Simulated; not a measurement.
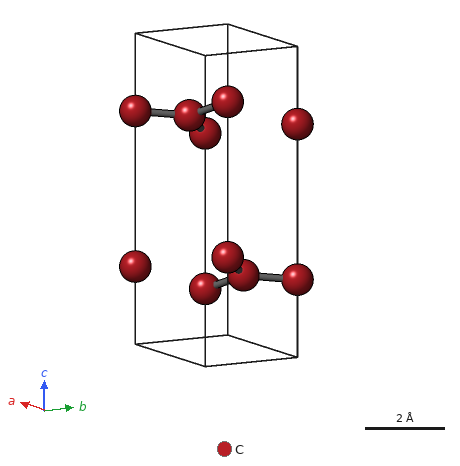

Reference structure: crystalline C (set up in P6_3/mmc). Style: ball-and-stick. Shown: the cell of the calculation, from a free direction.

Method: DFT PBE, scalar-relativistic, plane waves, PAW. (plane-wave cutoff 420 eV; occupations gaussian; smearing width 0.1 eV; no spin polarisation) The k-mesh is chosen for each cell (18×18×6, 12×12×8).

Now this is done to it. Every carbon atom is replaced by lead, which gives Pb. Cell and atoms are relaxed again (to zero pressure within 0.1 GPa, forces under 0.01 eV/Å).

> What does the calculation give for the changed structure?

The volume per atom goes from 11.15 to 40.06 Å³. The volume changes by +259.3 %, with a = b 2.467 → 5.447 Å (+120.8 %), c 8.465 → 6.236 Å (−26.3 %). The space group stays P6_3/mmc (No. 194).

The changed structure in the same view:

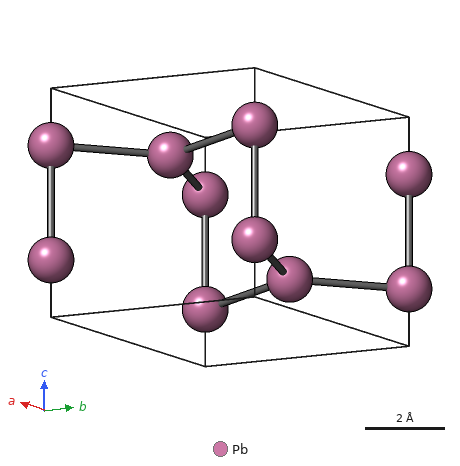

Limits of the set-up: without a dispersion correction the spacing of layers or molecules that only dispersion holds together is unreliable.

Time and hardware: of two of the runs behind this (PBE cell relaxation; inputs of 4 atoms), the shorter took 2.6 s of wall time and the longer 2.2 min, on 1 to 4 threads of Arm Neoverse V1 or Intel Xeon Platinum 8259CL (Skylake/Cascade Lake). The hosts were shared, so the times are rough. The program was a development build.
